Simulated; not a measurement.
Structure data:

```yaml
crystal:
  lattice:
    - [4.97647, 0.00000, 0.00000]
    - [-2.48824, 4.30975, 0.00000]
    - [0.00000, 0.00000, 3.97279]
  atoms:
    - { symbol: Co, position: [0.16747, 0.33494, 0.75000] }
    - { symbol: Co, position: [0.66506, 0.83253, 0.75000] }
    - { symbol: Co, position: [0.16747, 0.83253, 0.75000] }
    - { symbol: Co, position: [0.83253, 0.66506, 0.25000] }
    - { symbol: Co, position: [0.33494, 0.16747, 0.25000] }
    - { symbol: Co, position: [0.83253, 0.16747, 0.25000] }
    - { symbol: Si, position: [0.66667, 0.33333, 0.75000] }
    - { symbol: Si, position: [0.33333, 0.66667, 0.25000] }
```

Summarise the structure in words.

Answer. Its composition is Co3Si. The lattice is primitive hexagonal and the space group P6_3/mmc (No. 194). Content of the cell: 6 Co, 2 Si (Z = 2). Each Co has eight Co and four Si in an anticuboctahedral arrangement (2.46 to 2.50 Å to Co, 2.45 to 2.49 Å to Si). About every Si there are twelve Co in an anticuboctahedral arrangement at 2.45 to 2.49 Å. The bonds build a three-dimensional framework.

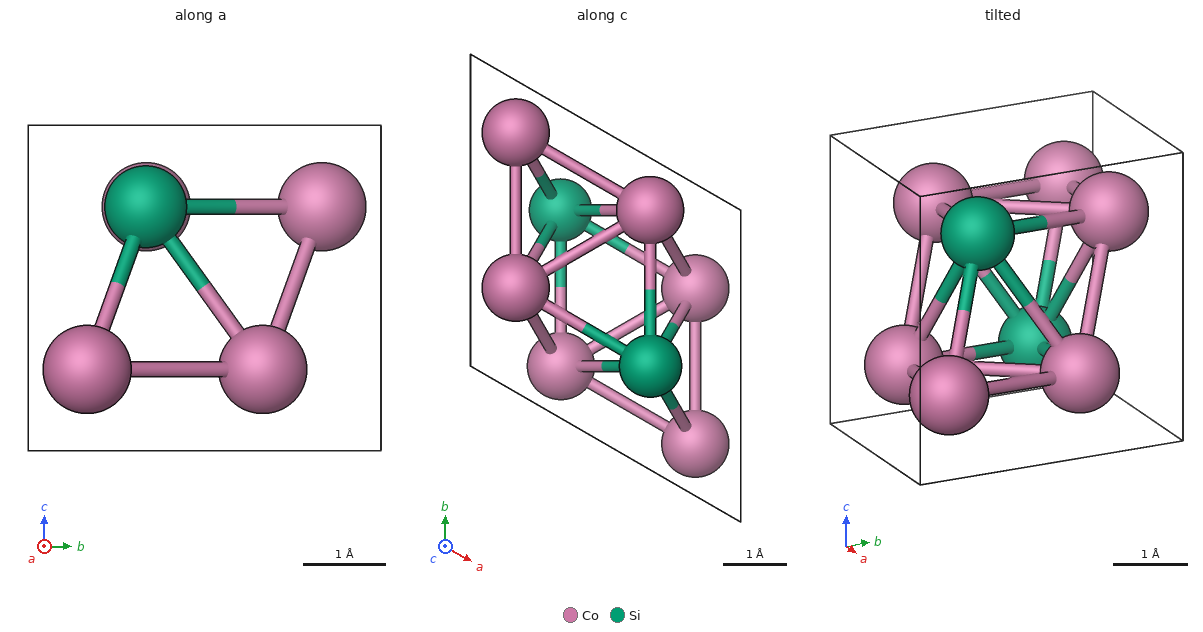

Crystal structure, ball-and-stick style, seen along the a axis, along the c axis and slightly off an axis. Lines trace the edges of the conventional unit cell.

The structure was taken from a structure listed in the Materials Project. Earlier steps of the study may have refined or changed the cell and positions. The program was used for an electronic-structure calculation on it.

A run of the PBE single point behind this (8 atoms in its input) took 4.8 s on 2 threads of AMD EPYC 9R45 (Zen 5), with a peak memory of 0.58 GiB. The command was `dft run input.yaml --threads 2 --pin off --max-ram 5120MiB --backend cpu --events-out ev --progress --plain --runs-dir out`. The host was shared, so the time is rough. The program was a development build.
